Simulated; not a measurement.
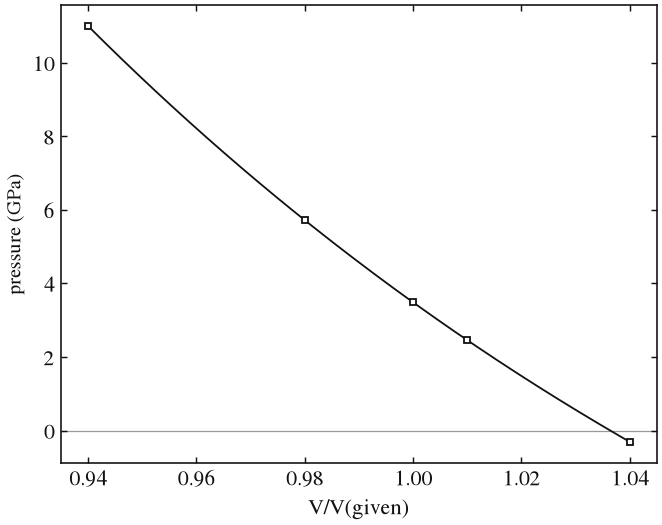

Plotted: pressure against V/V(given).

Calculation: periodic Kohn-Sham DFT of a crystal at fixed atoms, scaled to the stated factor times the given cell; pressure positive in compression. Level: LDA.

Q: For which of these solids was it computed?
A. LuPd₃, Pm-3m (No. 221), 16.4 Å³/atom
B. SnS₂, P-3m1 (No. 164), 20.5 Å³/atom
C. ScGa₃, Pm-3m (No. 221), 17.2 Å³/atom

A: B, SnS₂: pressure from −0.3 GPa to 11.0 GPa. The others give: LuPd₃, pressure from −11.5 GPa to 3.9 GPa; ScGa₃, pressure from −7.867 GPa to −0.739 GPa.

For LuPd₃, limits of the calculation: PAW files made with PBE; field gradient without spin-orbit coupling on heavy atoms; no gap: field gradients move with the k mesh; no spin-orbit coupling on heavy atoms.

For ScGa₃, limits of the calculation: PAW files made with PBE; no gap: field gradients move with the k mesh; the volumes run don't bracket the minimum of the energy, so any equilibrium value is extrapolated.

For SnS₂, limits of the calculation: PAW files made with PBE; field gradient without spin-orbit coupling on heavy atoms; the atomic fractions, and in a volume scan the shape, are frozen while scaling, which makes layered, chain and framework solids too stiff.

Cost: 14 timed runs behind this (inputs of 3 to 4 atoms) took 2.1 to 38 s of wall time each (median 4.9 s), on one thread of various Arm Neoverse and Intel Xeon processors. Launch command: `dft run input.yaml --threads 1 --pin off --max-ram 4096MiB --backend cpu --events-out ev --progress --plain --runs-dir out`. The hosts were shared, so the times are rough. The program was a development build.
